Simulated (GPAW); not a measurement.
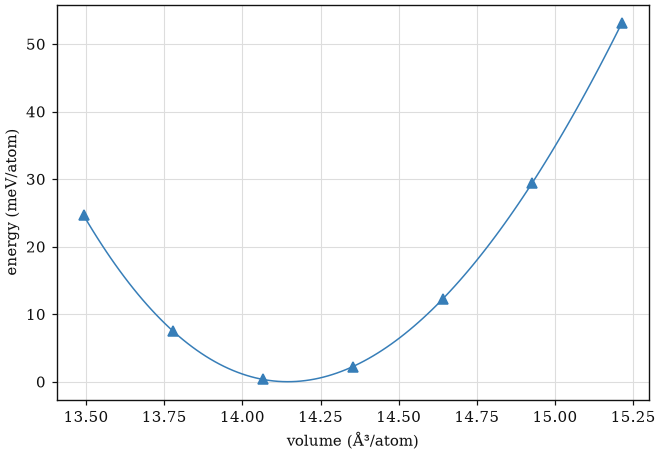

The picture above shows the energy against volume.

Method: PAW DFT in plane waves, on a grid or in atomic orbitals, no spin polarisation; energies at scaled volumes of the given cell, shape and fractions fixed, counted from the fit's minimum, third-order Birch-Murnaghan fit (GPAW 26.7.0). Level: PBEsol.

Q: For which of these solids was it computed?
A. MoS₂, R3m (No. 160)
B. CdS, P6_3mc (No. 186)
C. MoP, P-6m2 (No. 187)

A: C, MoP: energy from 0.34 meV/atom to 53.14 meV/atom, V0 14.14 Å³/atom, B0 240 GPa. The others give: MoS₂, energy from 0.03 meV/atom to 36.53 meV/atom, V0 17.76 Å³/atom, B0 154 GPa; CdS, energy from 0.00 meV/atom to 26.72 meV/atom, V0 24.64 Å³/atom, B0 61.8 GPa.

For CdS, limits of the calculation: the atomic fractions, and in a volume scan the shape, are frozen while scaling, which makes layered, chain and framework solids too stiff.

For MoP, limits of the calculation: the atomic fractions, and in a volume scan the shape, are frozen while scaling, which makes layered, chain and framework solids too stiff.

For MoS₂, limits of the calculation: the atomic fractions, and in a volume scan the shape, are frozen while scaling, which makes layered, chain and framework solids too stiff.

Timing: 3 timed runs behind this (PBEsol equation of state; inputs of 2 to 4 atoms) needed 84 s to 16 min of wall time each, on 1 to 4 threads or MPI ranks of Arm Neoverse N1 or Arm Neoverse V2. The hosts were shared, so the times are rough.
